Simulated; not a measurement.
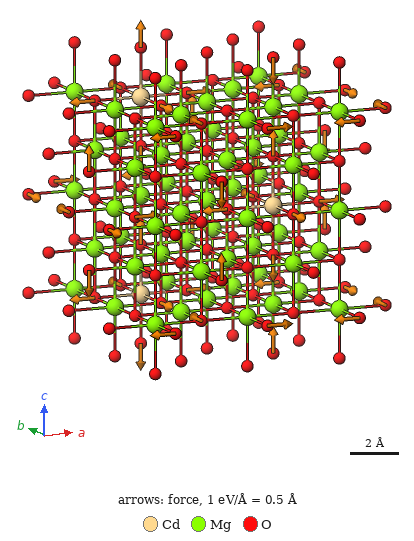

Starting geometry of a defect cell of composition Mg15CdO16 with the computed forces as orange arrows. Style: ball-and-stick. Shown: the conventional cell (2 times the calculation's cell), slightly off an axis. Lengths and directions refer to the drawn axes.

Level of theory: DFT PBE, scalar-relativistic, plane waves, PAW. Set-up: plane-wave cutoff 420 eV; k-point mesh 2 × 2 × 2; occupations gaussian; smearing width 0.02 eV; mesh shifted by (0.5, 0.5, 0.5); no spin polarisation; atoms relaxed in a fixed cell; force threshold 0.03 eV/Å; at most 40 steps.

Question: Is this structure relaxed? If not, where do the atoms go?

Answer: It isn't relaxed: the largest force vector, on O atoms, is 2.40 eV/Å. The atoms end up moving mostly along the starting forces (cosine between the two patterns 0.97). Over 3 geometry steps the energy falls by 0.814 eV per cell of the calculation. Largest force component: 2.4 eV/Å at the start, 0.0015 eV/Å at the end. The largest moves, 0.11 Å, are those of O atoms. By element the largest moves are O 0.11 Å, Mg 0.03 Å. Cd stays in place. The cell stays as it was. Among the contacts that change: Mg–O 2.127 → 2.013 Å, Cd–O 2.127 → 2.240 Å, Mg–O 2.127 → 2.147 Å, Mg–O 2.127 → 2.109 Å. Among the angles between lasting bonds that change: O–Mg–O 90.0° → 95.1°, Mg–O–Mg 180.0° → 174.9°, O–Mg–O 90.0° → 87.0°. The run took 8.2 s on 8 threads of Arm Neoverse V1 (shared host), peak memory 0.81 GiB.

Limits of the set-up: the periodic images lie only 7.4 Å apart, so the values are limited by the cell's size.
